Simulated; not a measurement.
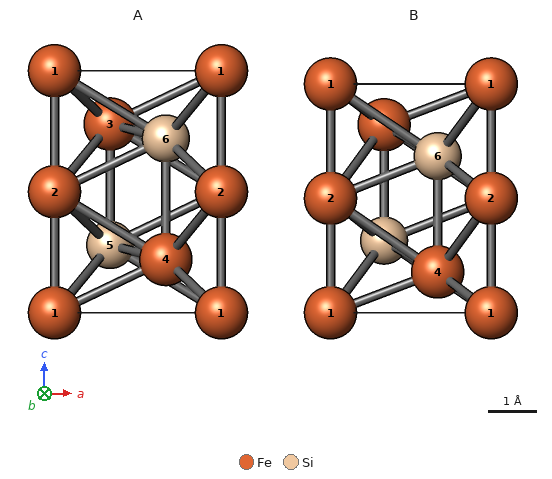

Two geometries of solid Fe₂Si (set up in P-3m1), drawn at one scale. One is the start of a relaxation, the other its converged end. The picture is a ball-and-stick view of the cell of the calculation, seen along the b axis.

These are results of an electronic-structure code, DFT PBE, scalar-relativistic, plane waves, PAW, not measurements. Settings: plane-wave cutoff 420 eV; k-point mesh 12 × 12 × 8; occupations gaussian; smearing width 0.1 eV; no spin polarisation; cell and atoms relaxed; force threshold 0.01 eV/Å; at most 60 steps.

Q: Which geometry has the lower energy?

A: Structure B is the relaxed one. Case: no spin polarisation. Over 7 accepted moves (9 points after the start) the energy falls by 167 meV per atom. The largest force component goes from 0.58 to 0.00022 eV/Å. Pressure: −21.43 GPa at the start and 0.00 GPa at the end. At 2 points the geometry stayed and the basis and grid were re-selected for the new cell (energy shift of 0.6 meV per atom at most each time). The largest moves relative to the cell, 0.20 Å, are those of Fe3 and Fe4. Fe3 goes along +c. Largest moves by element: Fe 0.20 Å, Si 0.17 Å. The drawn cell changes as follows: a = b 4.052 → 3.901 Å (−3.7 %), c 5.085 → 4.807 Å (−5.5 %); the volume changes by −12.4 %. Some distances before and after: Si5–Si6 3.237 → 2.868 Å, Fe1–Fe3 2.593 → 2.410 Å, Fe2–Si5 2.593 → 2.421 Å, Fe3–Si5 2.542 → 2.374 Å. The space group stays P-3m1 (No. 164).

Run time: the PBE cell relaxation behind this (6 atoms in its input) took 3.3 min of wall time on one thread of Arm Neoverse V2, with a peak memory of 0.56 GiB. Command: `dft run input.yaml --threads 1 --pin off --max-ram 2560MiB --backend cpu --events-out ev --progress --plain --runs-dir out`. The host was shared, so the time is rough. The program was a development build.
